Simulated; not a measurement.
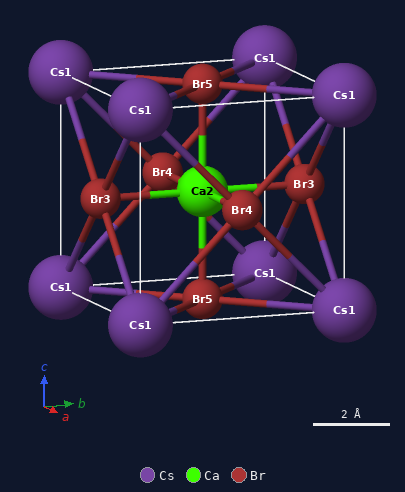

The input geometry (ball-and-stick view of the cell of the calculation, seen slightly off an axis; atoms are numbered from 1 in the order of the input). An atom can appear more than once, as a periodic image.

## Geometry relaxation, with input and output: CsCaBr3 (part 1 of 2)

System: CsCaBr3 (Pm-3m, 5 atoms in the cell).
Method: DFT, r2SCAN, plane waves, PAW, no spin polarisation.

The structure derives from a Materials Project entry. The geometry comes from this level: PBE. Figures and captions count atoms from 1; the log counts them from 0 in places.

Output
```
Engine: dft, aarch64-unknown-linux-gnu
Pseudopotentials: kind: paw
Pseudopotential: Cs, paw, valence charge 9, recommended cutoff 500 eV (meta_gga), Cs.paw
Pseudopotential: Ca, paw, valence charge 10, recommended cutoff 500 eV (meta_gga), Ca.paw
Pseudopotential: Br, paw, valence charge 7, recommended cutoff 500 eV (meta_gga), Br.paw
Functional definition: r2SCAN
  parameter k0 = 0.174
  parameter k1 = 0.065
  parameter a1 = 4.9479
  exchange = r2scan_x(k0 = k0, k1 = k1, a1 = a1)
  correlation = r2scan_c
Crystal: 5 atoms, lattice volume = 191.685 Å³
Basis set: ecut = 500 eV, 4945 PW (Γ), exchange–correlation on 180×180×180 points (64 copies of the dense FFT grid, shifted against one another)
Bands: 25, of which v1, the nominal top of the filled ones, is band 20 counted from 1 (19 counted from 0)
Symmetry: 48 space group operations
Space group: Pm-3m (ITA 221), of the structure as read, at distance tolerance 5.8e-5 Å
k-points: 10 of 64
Non-local potential: Cs, projectors of the file, l = 0: 3, l = 1: 2, l = 2: 2, l = 3: 2
Non-local potential: Ca, projectors of the file, l = 0: 3, l = 1: 2, l = 2: 2
Non-local potential: Br, projectors of the file, l = 0: 2, l = 1: 2, l = 2: 2
PAW form: soft (Blöchl's): semilocal exchange-correlation on the pseudo side does not see the compensation charge
PAW frozen core: Cs, regenerated for the run's functional (the file was generated under x = pbe(κ = 0.804, μ = 0.2195149727645171), c = pbe(β = 0.06672455060314922))
PAW frozen core: Ca, regenerated for the run's functional (the file was generated under x = pbe(κ = 0.804, μ = 0.2195149727645171), c = pbe(β = 0.06672455060314922))
PAW frozen core: Br, regenerated for the run's functional (the file was generated under x = pbe(κ = 0.804, μ = 0.2195149727645171), c = pbe(β = 0.06672455060314922))
PAW one-centre angular grid: Cs, 302 points (default); XC on 160 Gauss nodes
PAW one-centre angular grid: Ca, 302 points (default); XC on 160 Gauss nodes
PAW one-centre angular grid: Br, 302 points (default); XC on 160 Gauss nodes
Initial density: superposition of atomic densities (neutral atoms: chi_scale 0, normalization atom), corrected by the library's trained network
Initial wavefunctions: pseudopotential atomic-orbital guess
Functional: x = r2scan, c = r2scan; τ floored in thin density (d = 2e-4 eV/Å³)
SCF iter   1: F=—  HF=-15897.395532 eV  |F-HF|=—  |Δ(HF+E_count)|=         —  Δρ=3.22e-3  dr2=3.11e-2  dr2_τ=1.04e-2  ethr=1.77e-3  ⟨swp⟩=11.3  Hψ=1621  notcnv=0
preconditioner: auto → Resta (q_TF=auto, 2.101 Å⁻¹)  ε∞=2.7  [insulator: Δε(μ)=5.185 eV  Ē_g=11.193 eV  σ=0.020 eV  W_gap=1.00  n_scr=26 (ndim 8)  ℏωp=14.7 eV  f_vac=0.034  D(μ)=0.00/eV (n_scr^D=0)  ε∞_Penn≈2.7]
SCF iter   2: F=—  HF=-15897.437970 eV  |F-HF|=—  |Δ(HF+E_count)|=   4.24e-2  Δρ=1.37e-3  dr2=5.60e-3  dr2_τ=2.48e-4  ethr=7.77e-5  ⟨swp⟩=3.5  Hψ=608  notcnv=0  defer=10
SCF iter   3: F=—  HF=-15897.436563 eV  |F-HF|=—  |Δ(HF+E_count)|=   1.41e-3  Δρ=3.06e-4  dr2=1.99e-4  dr2_τ=2.21e-5  ethr=1.40e-5  ⟨swp⟩=3.3  Hψ=530  notcnv=0  defer=10
SCF iter   4: F=—  HF=-15897.436599 eV  |F-HF|=—  |Δ(HF+E_count)|=   3.52e-5  Δρ=6.18e-5  dr2=7.14e-6  dr2_τ=1.17e-6  ethr=4.97e-7  ⟨swp⟩=2.2  Hψ=426  notcnv=0  defer=10
SCF iter   5: F=—  HF=-15897.436553 eV  |F-HF|=—  |Δ(HF+E_count)|=   4.62e-5  Δρ=1.33e-5  dr2=3.16e-7  dr2_τ=4.00e-8  ethr=1.78e-8  ⟨swp⟩=2.3  Hψ=413  notcnv=0  defer=10
SCF iter   6: F=-15897.436553 eV  HF=-15897.436553 eV  |F-HF|=9.05e-9  |Δ(HF+E_count)|=   2.78e-7  Δρ=1.91e-6  dr2=1.18e-8  dr2_τ=8.21e-10  ethr=2.50e-10  ⟨swp⟩=8.9  Hψ=1708  notcnv=0
SCF 1 converged in 6 iterations: F = -15897.436553 eV  dr2 = 1.18e-8
  greatest PAW one-centre occupation: 0.995 electrons in one spin orbital (limit 2), on the Ca atom at site 1 (counted from 0), in its partial waves of l = 0
relax step   1: F+E_penalty+E_count = -15897.43655280 eV  Δ(F+E_penalty+E_count) = +0.000e0 eV  max|allowed force component| = 1.023e-29 eV/Å  Δτ_max = 0.0000 Å  P = -0.633 GPa  Ω = 191.685 Å³  (6 SCF iters, dr2 threshold 1.00e-7 eV, accepted)
Crystal: 5 atoms, lattice volume = 188.523 Å³
Basis set: ecut = 500 eV, 4801 PW (Γ), exchange–correlation on 180×180×180 points (64 copies of the dense FFT grid, shifted against one another)
Initial density: handed on by an earlier stage of this run
Initial wavefunctions: those handed on with the density
iter 1 solved again at ethr=2.67e-6 eV; its pass at ethr=3.10e-3 eV (dr2=1.07e-3 eV) is discarded
SCF iter   1: F=—  HF=-15897.439575 eV  |F-HF|=—  |Δ(HF+E_count)|=         —  Δρ=4.71e-4  dr2=1.23e-3  dr2_τ=3.12e-3  ethr=2.67e-6  ⟨swp⟩=2.5  Hψ=1576  notcnv=0
preconditioner: auto → Resta (q_TF=auto, 2.107 Å⁻¹)  ε∞=2.8  [insulator: Δε(μ)=5.167 eV  Ē_g=11.061 eV  σ=0.020 eV  W_gap=1.00  n_scr=26 (ndim 8)  ℏωp=14.8 eV  f_vac=0.030  D(μ)=0.00/eV (n_scr^D=0)  ε∞_Penn≈2.8]
SCF iter   2: F=—  HF=-15897.446233 eV  |F-HF|=—  |Δ(HF+E_count)|=   6.66e-3  Δρ=2.67e-4  dr2=3.90e-4  dr2_τ=5.47e-6  ethr=2.67e-6  ⟨swp⟩=2.7  Hψ=511  notcnv=0
SCF iter   3: F=—  HF=-15897.446043 eV  |F-HF|=—  |Δ(HF+E_count)|=   1.90e-4  Δρ=1.31e-4  dr2=3.85e-5  dr2_τ=5.09e-6  ethr=9.74e-7  ⟨swp⟩=2.7  Hψ=521  notcnv=0
SCF iter   4: F=—  HF=-15897.446054 eV  |F-HF|=—  |Δ(HF+E_count)|=   1.13e-5  Δρ=2.40e-5  dr2=1.42e-6  dr2_τ=4.75e-7  ethr=9.63e-8  ⟨swp⟩=2.0  Hψ=443  notcnv=0
SCF iter   5: F=-15897.446055 eV  HF=-15897.446055 eV  |F-HF|=2.79e-8  |Δ(HF+E_count)|=   6.13e-7  Δρ=8.42e-6  dr2=2.15e-7  dr2_τ=1.55e-8  ethr=1.25e-9  ⟨swp⟩=9.5  Hψ=1815  notcnv=0
SCF 2 converged in 5 iterations: F = -15897.446055 eV  dr2 = 2.15e-7
relax step   2: F+E_penalty+E_count = -15897.44605476 eV  Δ(F+E_penalty+E_count) = -9.502e-3 eV  max|allowed force component| = 2.478e-30 eV/Å  Δτ_max = 0.0000 Å  P = -0.295 GPa  Ω = 188.523 Å³  energy of the carried Pulay correction = +2.913e-4 eV  (5 SCF iters, dr2 threshold 5.00e-7 eV, accepted)
Crystal: 5 atoms, lattice volume = 185.840 Å³
Basis set: ecut = 500 eV, 4729 PW (Γ), exchange–correlation on 180×180×180 points (64 copies of the dense FFT grid, shifted against one another)
iter 1 solved again at ethr=2.24e-6 eV; its pass at ethr=3.10e-3 eV (dr2=8.96e-4 eV) is discarded
SCF iter   1: F=—  HF=-15897.443773 eV  |F-HF|=—  |Δ(HF+E_count)|=         —  Δρ=4.15e-4  dr2=9.43e-4  dr2_τ=2.33e-3  ethr=2.24e-6  ⟨swp⟩=2.7  Hψ=1585  notcnv=0
preconditioner: auto → Resta (q_TF=auto, 2.112 Å⁻¹)  ε∞=2.8  [insulator: Δε(μ)=5.210 eV  Ē_g=11.112 eV  σ=0.020 eV  W_gap=1.00  n_scr=26 (ndim 8)  ℏωp=14.9 eV  f_vac=0.029  D(μ)=0.00/eV (n_scr^D=0)  ε∞_Penn≈2.8]
SCF iter   2: F=—  HF=-15897.448812 eV  |F-HF|=—  |Δ(HF+E_count)|=   5.04e-3  Δρ=2.34e-4  dr2=2.96e-4  dr2_τ=4.11e-6  ethr=2.24e-6  ⟨swp⟩=2.7  Hψ=509  notcnv=0
SCF iter   3: F=—  HF=-15897.448709 eV  |F-HF|=—  |Δ(HF+E_count)|=   1.03e-4  Δρ=1.11e-4  dr2=2.68e-5  dr2_τ=3.35e-6  ethr=7.40e-7  ⟨swp⟩=2.8  Hψ=502  notcnv=0
SCF iter   4: F=—  HF=-15897.448666 eV  |F-HF|=—  |Δ(HF+E_count)|=   4.25e-5  Δρ=2.77e-5  dr2=2.05e-6  dr2_τ=5.87e-7  ethr=6.69e-8  ⟨swp⟩=2.0  Hψ=445  notcnv=0
SCF iter   5: F=—  HF=-15897.448666 eV  |F-HF|=—  |Δ(HF+E_count)|=   5.83e-8  Δρ=1.16e-5  dr2=3.83e-7  dr2_τ=2.10e-8  ethr=5.12e-9  ⟨swp⟩=2.9  Hψ=459  notcnv=0
SCF iter   6: F=-15897.448666 eV  HF=-15897.448666 eV  |F-HF|=7.33e-9  |Δ(HF+E_count)|=   2.83e-8  Δρ=2.70e-6  dr2=1.68e-8  dr2_τ=7.77e-10  ethr=5.45e-10  ⟨swp⟩=9.2  Hψ=1774  notcnv=0
SCF 3 converged in 6 iterations: F = -15897.448666 eV  dr2 = 1.68e-8
relax step   3: F+E_penalty+E_count = -15897.44866646 eV  Δ(F+E_penalty+E_count) = -2.612e-3 eV  max|allowed force component| = 9.131e-30 eV/Å  Δτ_max = 0.0000 Å  P = +0.018 GPa  Ω = 185.840 Å³  energy of the carried Pulay correction = +5.423e-4 eV  (6 SCF iters, dr2 threshold 2.18e-7 eV, accepted)
Initial wavefunctions: pseudopotential atomic-orbital guess (no wavefunctions were taken with the density)
iter 1 solved again at ethr=2.82e-7 eV; its pass at ethr=3.10e-3 eV (dr2=1.13e-4 eV) is discarded
SCF iter   1: F=—  HF=-15897.448208 eV  |F-HF|=—  |Δ(HF+E_count)|=         —  Δρ=2.36e-5  dr2=8.73e-8  dr2_τ=4.79e-7  ethr=2.82e-7  ⟨swp⟩=3.8  Hψ=2418  notcnv=0
eigensolver tolerance schedule: the retry pair's looser diagonalisation over-reported the residual by 1288.77 of it (diagonalisation noise at 0.13 of the residual, at the tolerance the schedule requests for it); recorded, not acted on — ethr = c·dr2/N_el stays at c = 1.0e-1
preconditioner: auto → Resta (q_TF=auto, 2.112 Å⁻¹)  ε∞=2.8  [insulator: Δε(μ)=5.204 eV  Ē_g=11.132 eV  σ=0.020 eV  W_gap=1.00  n_scr=26 (ndim 8)  ℏωp=14.9 eV  f_vac=0.030  D(μ)=0.00/eV (n_scr^D=0)  ε∞_Penn≈2.8]
SCF iter   2: F=—  HF=-15897.448153 eV  |F-HF|=—  |Δ(HF+E_count)|=   5.48e-5  Δρ=1.24e-5  dr2=2.23e-8  dr2_τ=6.81e-8  ethr=2.18e-10  ⟨swp⟩=3.1  Hψ=560  notcnv=0
SCF iter   3: F=—  HF=-15897.448154 eV  |F-HF|=—  |Δ(HF+E_count)|=   1.59e-7  Δρ=7.13e-7  dr2=3.76e-10  dr2_τ=3.97e-10  ethr=5.59e-11  ⟨swp⟩=2.0  Hψ=450  notcnv=0
SCF iter   4: F=—  HF=-15897.448154 eV  |F-HF|=—  |Δ(HF+E_count)|=  9.42e-10  Δρ=1.79e-7  dr2=5.26e-11  dr2_τ=7.63e-12  ethr=1.00e-12  ⟨swp⟩=8.8  Hψ=1568  notcnv=0
SCF iter   5: F=-15897.448154 eV  HF=-15897.448154 eV  |F-HF|=5.46e-12  |Δ(HF+E_count)|=  7.28e-11  Δρ=4.80e-8  dr2=2.52e-12  dr2_τ=4.99e-12  ethr=1.00e-12  ⟨swp⟩=6.0  Hψ=1188  notcnv=0
SCF 4 converged in 5 iterations: F = -15897.448154 eV  dr2 = 2.52e-12
relax step   4: F+E_penalty+E_count = -15897.44815359 eV  Δ(F+E_penalty+E_count) = +5.129e-4 eV  max|allowed force component| = 8.954e-30 eV/Å  Δτ_max = 0.0000 Å  P = +0.016 GPa  Ω = 185.840 Å³  stress off target by 1.64e-2 GPa  SCF on the basis re-selected at this cell (its energy is not comparable with the rows above)  (5 SCF iters)
```

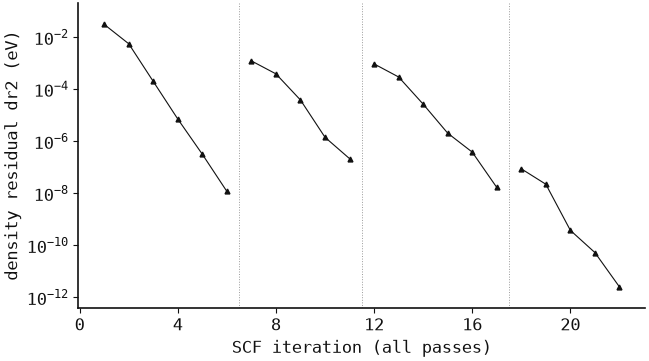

Convergence of the self-consistent field: density residual dr2 against the SCF iteration. The dotted lines part the SCF passes of the relaxation: geometry steps, rejected trials and re-solves on a re-selected basis. The passes take 6, 5, 6 and 5 iterations.

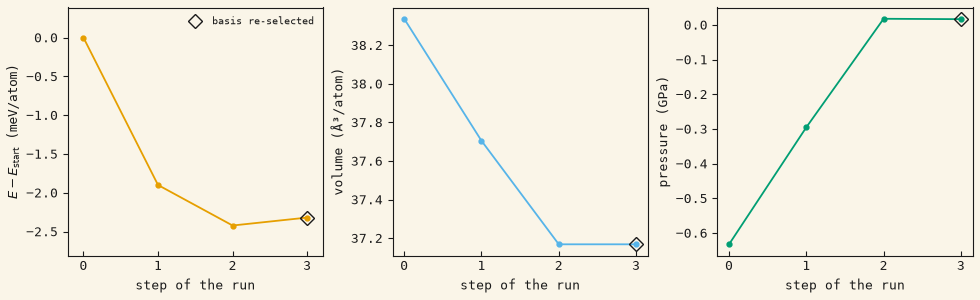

Progress of the relaxation, step by step (the first geometry is step 0 here and step 1 in the log).

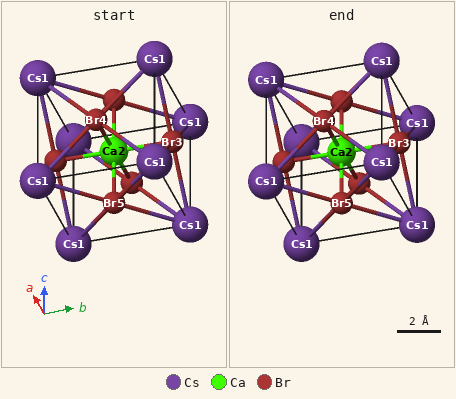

Before (left) and after (right) the relaxation, at one scale (ball-and-stick view of the cell of the calculation, seen at an oblique angle). The energy falls by 2.4 meV per atom in 2 geometry steps. All forces vanish by symmetry, so only the cell relaxes. The pressure goes from −0.63 to 0.02 GPa. No atom moves by more than 0.005 Å relative to the cell. The drawn cell changes as follows: a = b = c 5.766 → 5.707 Å (−1.0 %); the volume changes by −3.0 %. Among the contacts that change: Cs1–Br3 4.077 → 4.035 Å, Ca2–Br3 2.883 → 2.853 Å. The space group stays Pm-3m (No. 221). A last SCF at the same geometry on a re-selected plane-wave basis shifts the energy by +0.1 meV per atom. (Atoms are counted from 1 in the order of the input.)

```
basis re-selected at this cell: Δ(F+E_penalty+E_count) = +5.129e-4 eV, ΔP = -0.001 GPa vs the last step (what re-selecting the basis moved, of the pressure what is left beyond the Pulay correction that the steps carried, after the strain that the cell walked since its last selection, with what the two solves' SCF thresholds leave and, on support functions, any second-order correction that the steps lacked; it is no measure of the basis error at this ecutwfc). This SCF's stress stands 1.64e-2 GPa from its target on what of the cell is left free (relax.cell.stress_tol is 5.00e-2 GPa) and its largest allowed force component is 8.95e-30 eV/Å (relax.f_tol is 5.00e-3 eV/Å): within both
SCF converged after 5 iterations
Free energy (F): -15897.448154 eV
Harris-Foulkes:  -15897.448154 eV  (|F-HF|=5.46e-12)
Internal energy: -15897.448154 eV  (E = F + TS)
E sigma→0 (E₀):  -15897.448154 eV
Fermi energy:    4.491212 eV
--- Per-component energies (eV) ---
  E_band       = -309.046465
  E_kinetic    = 824.113977
  E_local      = -1920.823089  (includes V_loc(G=0)·N_el)
  E_nonlocal   = 302.020124
  E_hartree    = 620.763748
  E_xc         = -1054.559567
  E_vxc        = -679.314681  (∫ρ·V_xc dr)
  E_paw        = -12767.340007  (= ΣΔE_a)
  E_vpaw       = -112.644023  (= ΣTr[D̂ρ^β])
  E_aug_tail   = -0.000004  (compensation charges beyond the density's cutoff)
  E_vtau       = 36.073732  (kinetic-family band-sum trace: ∫τ·v_τ [+ j·A + Jᵃ·Aᵃ] dr)
  E_ewald      = -1900.977967
  E_core_change = -0.645367  (= ΣΔE_core)
  E_smearing   = -0.000000  (= −TS)
  E_closure    = -0.000000  (closes the sum)
  Σ components = -15897.448154   (vs F -15897.448154, Δ=0.00e0)
--- Forces (eV/Å), atoms counted from 1 ---
  atom   1  Cs    -0.00000000     0.00000000     0.00000000
  atom   2  Ca    -0.00000000    -0.00000000     0.00000000
  atom   3  Br     0.00000000    -0.00000000    -0.00000000
  atom   4  Br     0.00000000    -0.00000000     0.00000000
  atom   5  Br     0.00000000     0.00000000    -0.00000000
  max |Σ_I F_I| component: 7.82e-30 eV/Å
--- Stress (GPa, compression-positive) ---
        0.016415       0.000000       0.000000
        0.000000       0.016415      -0.000000
        0.000000      -0.000000       0.016415
  P = ⅓ Tr σ = 0.0164 GPa (0.164 kbar)
--- Band table (eV; the first three rows and the last of 10) ---
  k-point 0: bands = ["-38.6214", "-18.7730", "-18.7730", "-18.7730", "-18.3113", "-11.5972", "-11.2591", "-11.2591", "-4.7733", "-4.7733", "-4.7733", "0.1030", "0.1030", "0.1030", "1.2895", "1.2895", "1.2895", "1.6112", "1.6112", "1.6112", "7.0719", "7.1678", "7.1678", "7.1678", "8.0711"]
```

Run time: the r2SCAN relaxation behind this (5 atoms in its input) took 8.2 s of wall time on 4 threads of Arm Neoverse V2, with a peak memory of 0.88 GiB. The command was `dft run input.yaml --threads 4 --pin off --max-ram 5529MiB --backend cpu --events-out ev --progress --plain --runs-dir out`. The host was shared, and the program was a development build.
